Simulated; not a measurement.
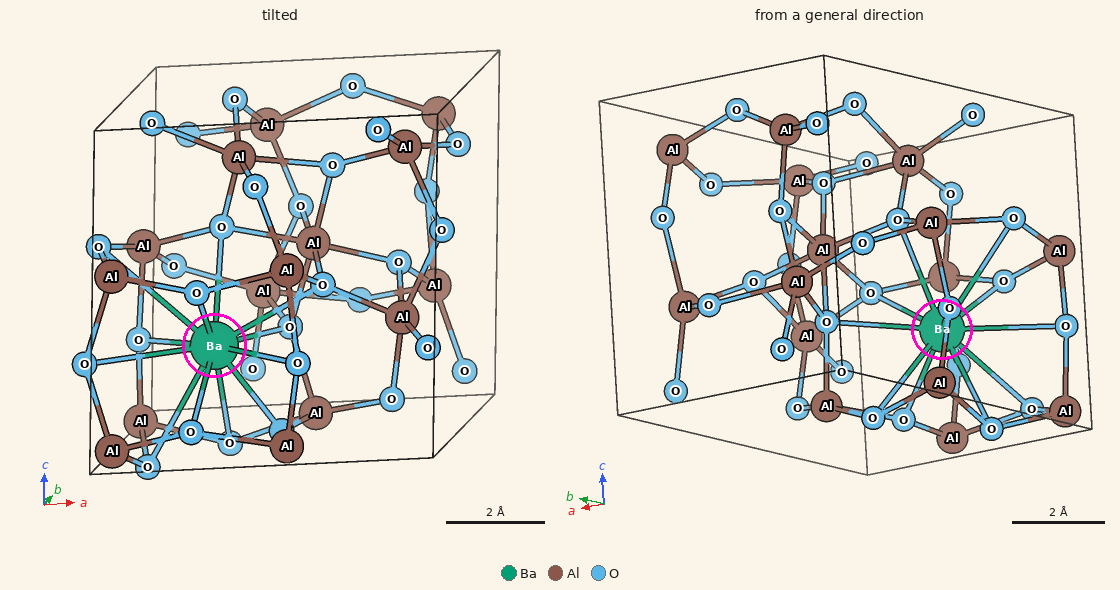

Shown here is a ball-and-stick view of the crystal, taken slightly off an axis and from a general direction. The frame is the supercell; atoms at its boundary are shown with their periodic copies. The host is Al2O3, in a cell of 40 sites, and the cell carries a charge of -1. A ring marks the defect's site.

Q: Describe the defect.

A: Barium on an aluminium site (a substitutional impurity). It is bonded to twelve O at about 2.2 to 3.1 Å. Not all metal-metal contacts are counted.

The atoms were relaxed in the host's cell with DFT PBE, scalar-relativistic, plane waves, PAW.

Cost: the PBE relaxation behind this (40 atoms in its input) needed 13 s on 8 threads of Arm Neoverse V2, with a peak memory of 0.83 GiB. The machine was shared, and the program was a development build.
